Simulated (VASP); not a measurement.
Geometry relaxation, with input and output: TeO$_{2}$ (part 1 of 5)

System: TeO$_{2}$ (P4₁2₁2, 12 atoms in the cell).
Method: Kohn-Sham DFT of a periodic cell, LDA, VASP PAW LDA potentials, recommended, no spin polarisation (VASP 6.6.1).

The structure derives from an entry of the Crystallography Open Database.

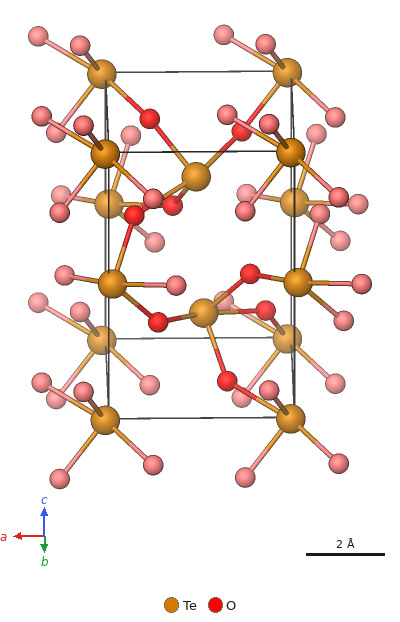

Figure 1. The structure as given in the input (ball-and-stick view of the cell of the calculation, seen at an oblique angle; neighbours outside the cell are drawn fainter). Near neighbours in the crystal (not all of them lie inside the picture): Te has 4 O at 1.92 to 2.09 Å; O has 2 Te at 1.92 to 2.09 Å.

## Results in brief

| quantity | value |
| --- | --- |
| outcome | converged |
| space group (tolerance 0.01 Å) | P4₁2₁2 (92) |
| electrons treated | 72 |
| free energy | −73.8309 eV |
| Fermi energy | 6.815 eV |
| gap on the k-point mesh | 2.99 eV |
| pressure | −0.06 GPa |
| final volume | 164.25 Å³ |
| largest force (length of the vector) at the end | 0.011 eV/Å |
| final cell | a = 4.725 Å, b = 4.725 Å, c = 7.356 Å, α = 90.00°, β = 90.00°, γ = 90.00° |
| hardware | 8 threads of AMD EPYC (Zen 5), 192 GiB of memory available, shared host |
| wall time | 7.5 min (CPU time 59 min) |
| peak memory | 0.44 GiB |

The volume changed by more than 5 % on the plane waves of the start, so the result carries a basis error; a second relaxation from the end is advised.

## INCAR
```
SYSTEM = TeO2
PREC = Accurate
ENCUT = 600
EDIFF = 1E-7
ISMEAR = -1
SIGMA = 0.05
LREAL = .False.
LASPH = .True.
NELM = 100
ALGO = Fast
ISIF = 3
LWAVE = .False.
LCHARG = .False.
IBRION = 2
NSW = 60
EDIFFG = -0.02
KPAR = 8
```

## KPOINTS
```
Automatic mesh
0
Gamma
  6 6 4
  0 0 0
```

## POSCAR
```
TeO2
1.0
    4.7960000000      0.0000000000      0.0000000000
    0.0000000000      4.7960000000      0.0000000000
    0.0000000000      0.0000000000      7.6260000000
Te O
4 8
Direct
    0.0200000000      0.0200000000      0.0000000000
    0.4800000000      0.5200000000      0.2500000000
    0.9800000000      0.9800000000      0.5000000000
    0.5200000000      0.4800000000      0.7500000000
    0.1420000000      0.2680000000      0.1820000000
    0.2320000000      0.6420000000      0.4320000000
    0.8580000000      0.7320000000      0.6820000000
    0.7680000000      0.3580000000      0.9320000000
    0.6420000000      0.2320000000      0.5680000000
    0.7320000000      0.8580000000      0.3180000000
    0.3580000000      0.7680000000      0.0680000000
    0.2680000000      0.1420000000      0.8180000000
```

Run as:
```bash
cat potpaw_LDA.64/Te/POTCAR potpaw_LDA.64/O/POTCAR > POTCAR
mpirun -np 8 vasp_std > vasp.out
```

## OSZICAR
```
N       E                     dE             d eps       ncg     rms          rms(c)
DAV:   1     0.527007461098E+03    0.52701E+03   -0.38839E+04  2580   0.171E+03
DAV:   2    -0.435282286659E+02   -0.57054E+03   -0.55956E+03  3322   0.329E+02
DAV:   3    -0.877693454786E+02   -0.44241E+02   -0.43968E+02  2923   0.101E+02
DAV:   4    -0.887112202713E+02   -0.94187E+00   -0.93892E+00  3544   0.146E+01
DAV:   5    -0.887257843740E+02   -0.14564E-01   -0.14550E-01  3050   0.186E+00    0.514E+01
RMM:   6    -0.732956217466E+02    0.15430E+02   -0.74509E+01  2580   0.351E+01    0.337E+01
RMM:   7    -0.734809718588E+02   -0.18535E+00   -0.86233E+00  2613   0.105E+01    0.178E+01
RMM:   8    -0.734488835176E+02    0.32088E-01   -0.17211E+00  2614   0.589E+00    0.432E+00
RMM:   9    -0.735094224396E+02   -0.60539E-01   -0.67427E-01  3257   0.246E+00    0.272E+00
RMM:  10    -0.734992689727E+02    0.10153E-01   -0.41716E-02  2594   0.843E-01    0.118E+00
RMM:  11    -0.734996108561E+02   -0.34188E-03   -0.14169E-02  2966   0.428E-01    0.506E-01
RMM:  12    -0.734998047999E+02   -0.19394E-03   -0.20461E-03  3124   0.155E-01    0.320E-01
RMM:  13    -0.734998176920E+02   -0.12892E-04   -0.32269E-03  2580   0.226E-01    0.208E-01
RMM:  14    -0.734996817912E+02    0.13590E-03   -0.33251E-04  2580   0.845E-02    0.128E-01
RMM:  15    -0.734996728881E+02    0.89030E-05   -0.24899E-04  2580   0.657E-02    0.556E-02
RMM:  16    -0.734996696068E+02    0.32813E-05   -0.36016E-05  2587   0.265E-02    0.203E-02
RMM:  17    -0.734996701679E+02   -0.56114E-06   -0.84348E-06  3017   0.885E-03    0.104E-02
RMM:  18    -0.734996698428E+02    0.32515E-06   -0.16037E-06  2483   0.549E-03    0.358E-03
RMM:  19    -0.734996698487E+02   -0.59254E-08   -0.87605E-07  2329   0.328E-03
   1 F= -.73499670E+02 E0= -.73499670E+02  d E =-.734997E+02
       N       E                     dE             d eps       ncg     rms          rms(c)
DAV:   1    -0.742670314518E+02   -0.76736E+00   -0.75690E+01  2580   0.520E+01    0.163E+01
RMM:   2    -0.733340934615E+02    0.93294E+00   -0.52071E+00  2580   0.116E+01    0.316E+00
RMM:   3    -0.733232412425E+02    0.10852E-01   -0.76836E-01  2597   0.437E+00    0.988E-01
RMM:   4    -0.732967268266E+02    0.26514E-01   -0.10234E-01  2591   0.156E+00    0.525E-01
RMM:   5    -0.732983646394E+02   -0.16378E-02   -0.35061E-02  3014   0.649E-01    0.105E+00
RMM:   6    -0.732988801973E+02   -0.51556E-03   -0.31835E-03  2713   0.253E-01    0.118E+00
RMM:   7    -0.732990534230E+02   -0.17323E-03   -0.14004E-03  2714   0.162E-01    0.715E-01
RMM:   8    -0.732982922276E+02    0.76120E-03   -0.43000E-03  2680   0.286E-01    0.483E-01
RMM:   9    -0.732983035367E+02   -0.11309E-04   -0.33838E-04  2583   0.933E-02    0.319E-01
RMM:  10    -0.732983074675E+02   -0.39308E-05   -0.72723E-05  2647   0.394E-02    0.213E-01
RMM:  11    -0.732983007801E+02    0.66874E-05   -0.30984E-05  2742   0.217E-02    0.772E-02
RMM:  12    -0.732982921247E+02    0.86554E-05   -0.54450E-05  2592   0.307E-02    0.373E-02
RMM:  13    -0.732982936734E+02   -0.15487E-05   -0.15881E-05  2916   0.145E-02    0.193E-02
RMM:  14    -0.732982937891E+02   -0.11575E-06   -0.27743E-06  2852   0.604E-03    0.147E-02
RMM:  15    -0.732982929098E+02    0.87932E-06   -0.18416E-06  2560   0.589E-03    0.739E-03
RMM:  16    -0.732982928363E+02    0.73484E-07   -0.12633E-06  2522   0.475E-03    0.292E-03
RMM:  17    -0.732982928450E+02   -0.86720E-08   -0.87684E-08  1500   0.146E-03
   2 F= -.73298293E+02 E0= -.73298293E+02  d E =0.201377E+00
       N       E                     dE             d eps       ncg     rms          rms(c)
DAV:   1    -0.739773925469E+02   -0.67910E+00   -0.28144E+01  2598   0.311E+01    0.910E+00
RMM:   2    -0.736261280890E+02    0.35126E+00   -0.17360E+00  2580   0.676E+00    0.190E+00
RMM:   3    -0.736189085892E+02    0.72195E-02   -0.26312E-01  2593   0.246E+00    0.686E-01
RMM:   4    -0.736101808902E+02    0.87277E-02   -0.34942E-02  2674   0.830E-01    0.444E-01
RMM:   5    -0.736107684550E+02   -0.58756E-03   -0.13019E-02  2982   0.392E-01    0.585E-01
RMM:   6    -0.736109035630E+02   -0.13511E-03   -0.19807E-03  2637   0.187E-01    0.996E-01
RMM:   7    -0.736107135657E+02    0.19000E-03   -0.88225E-04  2580   0.135E-01    0.207E-01
RMM:   8    -0.736106518454E+02    0.61720E-04   -0.18683E-04  2726   0.588E-02    0.860E-02
RMM:   9    -0.736106571755E+02   -0.53302E-05   -0.49742E-05  3226   0.261E-02    0.929E-02
RMM:  10    -0.736106410416E+02    0.16134E-04   -0.55221E-05  2580   0.312E-02    0.357E-02
RMM:  11    -0.736106418367E+02   -0.79506E-06   -0.29958E-05  2580   0.217E-02    0.219E-02
RMM:  12    -0.736106419183E+02   -0.81585E-07   -0.32856E-06  2819   0.719E-03    0.171E-02
RMM:  13    -0.736106417832E+02    0.13514E-06   -0.67724E-07  2141   0.296E-03    0.154E-02
RMM:  14    -0.736106417946E+02   -0.11485E-07   -0.10019E-07  1500   0.122E-03
   3 F= -.73610642E+02 E0= -.73610642E+02  d E =-.110972E+00
       N       E                     dE             d eps       ncg     rms          rms(c)
DAV:   1    -0.736349866078E+02   -0.24345E-01   -0.22880E+01  2580   0.277E+01    0.228E+00
RMM:   2    -0.736784570406E+02   -0.43470E-01   -0.53946E-01  2580   0.398E+00    0.456E-01
RMM:   3    -0.736810856922E+02   -0.26287E-02   -0.45488E-02  2646   0.118E+00    0.426E-01
RMM:   4    -0.736808758492E+02    0.20984E-03   -0.75973E-03  2773   0.396E-01    0.420E-01
RMM:   5    -0.736806717583E+02    0.20409E-03   -0.14001E-03  2824   0.175E-01    0.111E-01
RMM:   6    -0.736806644299E+02    0.73284E-05   -0.48143E-04  2595   0.104E-01    0.116E-01
RMM:   7    -0.736806687137E+02   -0.42837E-05   -0.11040E-04  3020   0.393E-02    0.463E-02
RMM:   8    -0.736806637310E+02    0.49827E-05   -0.16734E-05  2687   0.191E-02    0.439E-02
RMM:   9    -0.736806605606E+02    0.31703E-05   -0.11200E-05  2603   0.152E-02    0.744E-03
RMM:  10    -0.736806604693E+02    0.91376E-07   -0.44026E-06  2670   0.100E-02    0.332E-02
RMM:  11    -0.736806603244E+02    0.14483E-06   -0.89733E-07  2424   0.457E-03    0.126E-02
RMM:  12    -0.736806603613E+02   -0.36900E-07   -0.31571E-07  1724   0.227E-03
   4 F= -.73680660E+02 E0= -.73680660E+02  d E =-.700186E-01
       N       E                     dE             d eps       ncg     rms          rms(c)
DAV:   1    -0.735622916332E+02    0.11837E+00   -0.78197E+01  2580   0.511E+01    0.456E+00
RMM:   2    -0.737206945719E+02   -0.15840E+00   -0.20234E+00  2580   0.767E+00    0.838E-01
RMM:   3    -0.737320539398E+02   -0.11359E-01   -0.17572E-01  2658   0.229E+00    0.955E-01
RMM:   4    -0.737309822068E+02    0.10717E-02   -0.27323E-02  2771   0.771E-01    0.838E-01
RMM:   5    -0.737298356416E+02    0.11466E-02   -0.57868E-03  2628   0.392E-01    0.289E-01
RMM:   6    -0.737300128720E+02   -0.17723E-03   -0.23106E-03  2691   0.216E-01    0.151E-01
RMM:   7    -0.737300464640E+02   -0.33592E-04   -0.53431E-04  3020   0.810E-02    0.877E-02
RMM:   8    -0.737300262576E+02    0.20206E-04   -0.70067E-05  2854   0.358E-02    0.884E-02
RMM:   9    -0.737299966474E+02    0.29610E-04   -0.18761E-04  2581   0.619E-02    0.272E-02
RMM:  10    -0.737299981179E+02   -0.14705E-05   -0.21886E-05  2753   0.223E-02    0.433E-02
RMM:  11    -0.737299963379E+02    0.17800E-05   -0.42243E-06  2626   0.945E-03    0.310E-02
RMM:  12    -0.737299962324E+02    0.10543E-06   -0.14240E-06  2684   0.449E-03    0.321E-02
RMM:  13    -0.737299961115E+02    0.12095E-06   -0.86081E-07  2440   0.411E-03    0.177E-02
RMM:  14    -0.737299961240E+02   -0.12556E-07   -0.19540E-07  1566   0.186E-03
   5 F= -.73729996E+02 E0= -.73729996E+02  d E =-.119354E+00
       N       E                     dE             d eps       ncg     rms          rms(c)
DAV:   1    -0.739165067405E+02   -0.18651E+00   -0.20194E+01  2580   0.259E+01    0.322E+00
RMM:   2    -0.737759006700E+02    0.14061E+00   -0.96013E-01  2580   0.506E+00    0.103E+00
RMM:   3    -0.737727984062E+02    0.31023E-02   -0.12834E-01  2584   0.189E+00    0.492E-01
RMM:   4    -0.737687325798E+02    0.40658E-02   -0.16481E-02  2610   0.624E-01    0.494E-01
RMM:   5    -0.737690336718E+02   -0.30109E-03   -0.47859E-03  2801   0.282E-01    0.799E-01
RMM:   6    -0.737691012138E+02   -0.67542E-04   -0.11528E-03  2853   0.140E-01    0.105E+00
RMM:   7    -0.737690158360E+02    0.85378E-04   -0.90076E-04  2580   0.123E-01    0.555E-01
RMM:   8    -0.737694973663E+02   -0.48153E-03   -0.25830E-03  2903   0.186E-01    0.180E+00
RMM:   9    -0.737691668957E+02    0.33047E-03   -0.35398E-04  2580   0.809E-02    0.120E+00
RMM:  10    -0.737691731306E+02   -0.62348E-05   -0.43774E-05  2829   0.281E-02    0.119E+00
RMM:  11    -0.737690709379E+02    0.10219E-03   -0.16231E-04  2721   0.509E-02    0.932E-01
RMM:  12    -0.737690412581E+02    0.29680E-04   -0.97616E-04  3664   0.118E-01    0.135E-01
RMM:  13    -0.737690194014E+02    0.21857E-04   -0.35515E-05  2580   0.286E-02    0.720E-02
RMM:  14    -0.737689892869E+02    0.30114E-04   -0.59326E-05  2580   0.352E-02    0.358E-02
RMM:  15    -0.737689826531E+02    0.66339E-05   -0.80381E-05  2599   0.376E-02    0.429E-02
RMM:  16    -0.737689828073E+02   -0.15429E-06   -0.60956E-06  2580   0.118E-02    0.148E-02
RMM:  17    -0.737689841826E+02   -0.13752E-05   -0.54209E-06  2580   0.106E-02    0.273E-02
RMM:  18    -0.737689831246E+02    0.10579E-05   -0.10836E-06  2491   0.479E-03    0.126E-02
RMM:  19    -0.737689828598E+02    0.26483E-06   -0.16911E-06  2496   0.560E-03    0.491E-03
RMM:  20    -0.737689829060E+02   -0.46194E-07   -0.14658E-07  1503   0.165E-03
   6 F= -.73768983E+02 E0= -.73768983E+02  d E =-.389868E-01
       N       E                     dE             d eps       ncg     rms          rms(c)
DAV:   1    -0.738610613175E+02   -0.92078E-01   -0.11590E+01  2586   0.197E+01    0.243E+00
RMM:   2    -0.737809221189E+02    0.80139E-01   -0.54024E-01  2580   0.381E+00    0.826E-01
RMM:   3    -0.737790482118E+02    0.18739E-02   -0.72774E-02  2584   0.142E+00    0.400E-01
RMM:   4    -0.737767354971E+02    0.23127E-02   -0.92781E-03  2611   0.467E-01    0.384E-01
RMM:   5    -0.737769082932E+02   -0.17280E-03   -0.27011E-03  2820   0.209E-01    0.618E-01
RMM:   6    -0.737769267045E+02   -0.18411E-04   -0.63123E-04  2791   0.106E-01    0.790E-01
RMM:   7    -0.737768903111E+02    0.36393E-04   -0.33200E-04  2580   0.764E-02    0.312E-01
RMM:   8    -0.737773415513E+02   -0.45124E-03   -0.25608E-03  3412   0.179E-01    0.191E+00
RMM:   9    -0.737769473197E+02    0.39423E-03   -0.57654E-04  2600   0.972E-02    0.936E-01
RMM:  10    -0.737769393305E+02    0.79893E-05   -0.68019E-05  2582   0.362E-02    0.864E-01
RMM:  11    -0.737768754053E+02    0.63925E-04   -0.17970E-04  2874   0.463E-02    0.350E-01
RMM:  12    -0.737768686253E+02    0.67800E-05   -0.63316E-05  2623   0.303E-02    0.720E-02
RMM:  13    -0.737768693440E+02   -0.71870E-06   -0.14748E-05  2934   0.138E-02    0.290E-02
RMM:  14    -0.737768695601E+02   -0.21612E-06   -0.20704E-06  2556   0.487E-03    0.241E-02
RMM:  15    -0.737768695606E+02   -0.43656E-09   -0.25835E-07  1644   0.216E-03
   7 F= -.73776870E+02 E0= -.73776870E+02  d E =-.468734E-01
       N       E                     dE             d eps       ncg     rms          rms(c)
DAV:   1    -0.737860246937E+02   -0.91551E-02   -0.93959E+00  2580   0.170E+01    0.177E+00
RMM:   2    -0.737954247196E+02   -0.94000E-02   -0.27553E-01  2580   0.278E+00    0.615E-01
RMM:   3    -0.737945122221E+02    0.91250E-03   -0.33701E-02  2687   0.939E-01    0.437E-01
RMM:   4    -0.737935664602E+02    0.94576E-03   -0.93256E-03  2818   0.406E-01    0.257E-01
RMM:   5    -0.737936611070E+02   -0.94647E-04   -0.21436E-03  3104   0.182E-01    0.994E-02
RMM:   6    -0.737936689749E+02   -0.78680E-05   -0.29872E-04  2632   0.855E-02    0.526E-02
RMM:   7    -0.737936710351E+02   -0.20602E-05   -0.78194E-05  3056   0.366E-02    0.691E-02
RMM:   8    -0.737936724988E+02   -0.14636E-05   -0.12680E-05  3222   0.130E-02    0.846E-02
RMM:   9    -0.737936718569E+02    0.64186E-06   -0.23105E-06  2605   0.644E-03    0.584E-02
RMM:  10    -0.737936716643E+02    0.19256E-06   -0.99654E-07  2567   0.407E-03    0.417E-02
RMM:  11    -0.737936715998E+02    0.64500E-07   -0.15240E-07  1507   0.171E-03
   8 F= -.73793672E+02 E0= -.73793672E+02  d E =-.168020E-01
       N       E                     dE             d eps       ncg     rms          rms(c)
DAV:   1    -0.737939978798E+02   -0.32622E-03   -0.20315E-01  2700   0.250E+00    0.239E-01
RMM:   2    -0.737942039191E+02   -0.20604E-03   -0.58550E-03  2580   0.407E-01    0.939E-02
RMM:   3    -0.737941793303E+02    0.24589E-04   -0.71941E-04  2681   0.137E-01    0.639E-02
RMM:   4    -0.737941577533E+02    0.21577E-04   -0.20647E-04  2806   0.604E-02    0.373E-02
RMM:   5    -0.737941600886E+02   -0.23353E-05   -0.47735E-05  3105   0.267E-02    0.160E-02
RMM:   6    -0.737941602399E+02   -0.15129E-06   -0.69807E-06  2621   0.130E-02    0.620E-03
RMM:   7    -0.737941602465E+02   -0.66757E-08   -0.17011E-06  2850   0.545E-03    0.925E-03
RMM:   8    -0.737941602712E+02   -0.24602E-07   -0.23526E-07  1659   0.205E-03
   9 F= -.73794160E+02 E0= -.73794160E+02  d E =-.172907E-01
       N       E                     dE             d eps       ncg     rms          rms(c)
DAV:   1    -0.738283499770E+02   -0.34190E-01   -0.58071E+00  2580   0.139E+01    0.173E+00
RMM:   2    -0.738136908838E+02    0.14659E-01   -0.18036E-01  2580   0.228E+00    0.684E-01
RMM:   3    -0.738106143877E+02    0.30765E-02   -0.30325E-02  2594   0.927E-01    0.221E-01
RMM:   4    -0.738099204223E+02    0.69397E-03   -0.50610E-03  2750   0.308E-01    0.137E-01
RMM:   5    -0.738099548034E+02   -0.34381E-04   -0.12882E-03  3006   0.137E-01    0.127E-01
RMM:   6    -0.738099514049E+02    0.33985E-05   -0.20911E-04  2738   0.652E-02    0.469E-02
RMM:   7    -0.738099482237E+02    0.31812E-05   -0.89192E-05  2636   0.429E-02    0.600E-02
RMM:   8    -0.738099396551E+02    0.85685E-05   -0.34486E-05  2630   0.263E-02    0.146E-02
RMM:   9    -0.738099408401E+02   -0.11849E-05   -0.11757E-05  3299   0.125E-02    0.131E-02
RMM:  10    -0.738099409511E+02   -0.11100E-06   -0.10520E-06  2356   0.403E-03    0.162E-02
RMM:  11    -0.738099413622E+02   -0.41114E-06   -0.99723E-07  2385   0.406E-03    0.192E-02
RMM:  12    -0.738099414127E+02   -0.50528E-07   -0.19928E-07  1542   0.178E-03
  10 F= -.73809941E+02 E0= -.73809941E+02  d E =-.157811E-01
       N       E                     dE             d eps       ncg     rms          rms(c)
DAV:   1    -0.738190746904E+02   -0.91333E-02   -0.20957E+00  2583   0.835E+00    0.105E+00
RMM:   2    -0.738136967352E+02    0.53780E-02   -0.64619E-02  2580   0.137E+00    0.413E-01
RMM:   3    -0.738125736472E+02    0.11231E-02   -0.11115E-02  2593   0.561E-01    0.133E-01
RMM:   4    -0.738123222508E+02    0.25140E-03   -0.18155E-03  2735   0.186E-01    0.777E-02
RMM:   5    -0.738123358366E+02   -0.13586E-04   -0.47778E-04  2998   0.833E-02    0.731E-02
RMM:   6    -0.738123348150E+02    0.10216E-05   -0.63368E-05  2886   0.353E-02    0.443E-02
RMM:   7    -0.738123391656E+02   -0.43506E-05   -0.62897E-05  2581   0.336E-02    0.489E-02
RMM:   8    -0.738123307468E+02    0.84188E-05   -0.23082E-05  2580   0.216E-02    0.101E-02
RMM:   9    -0.738123312499E+02   -0.50316E-06   -0.47165E-06  2894   0.918E-03    0.905E-03
RMM:  10    -0.738123314349E+02   -0.18492E-06   -0.14276E-06  2592   0.455E-03    0.709E-03
```
